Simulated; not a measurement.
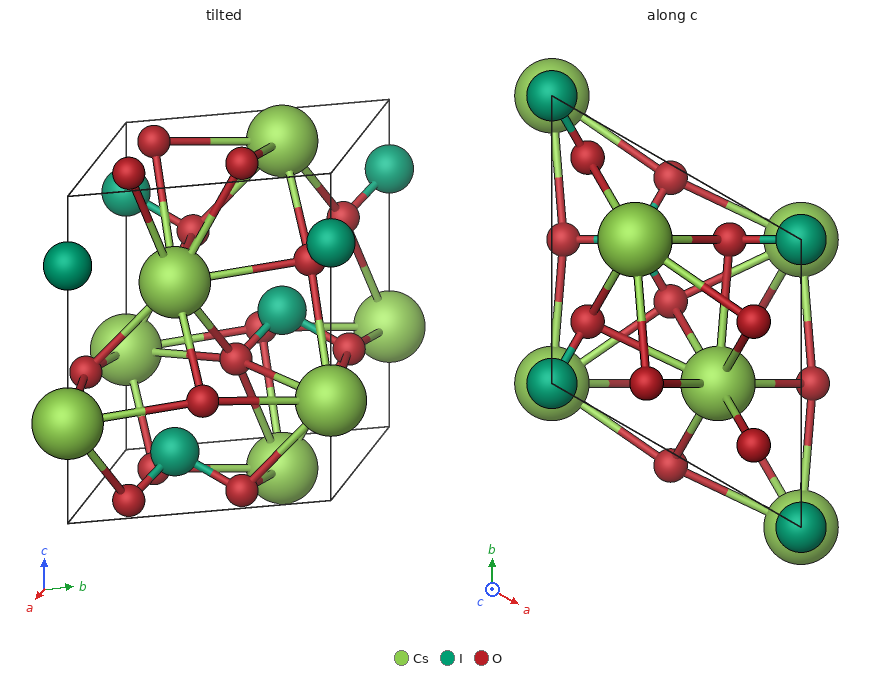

The figure gives a ball-and-stick picture of the atoms, viewed slightly off an axis and along the c axis. The parallelepiped is the conventional unit cell.

What is the chemical formula?

Answer. CsIO3. The cell holds 3 Cs, 3 I, 9 O, counting shared atoms by their share.

What are the crystal system and the lattice centring?

Answer. Rhombohedral (trigonal R) lattice; the crystal system is trigonal.

What is the Hermann-Mauguin symbol of the space group?

Answer. R3m (No. 160), with Cs on 3a, I on 3a and O on 9b.

It goes back to a measured structure from the Crystallography Open Database. It is drawn as it came out of a relaxation with DFT, PBEsol, plane waves, PAW.
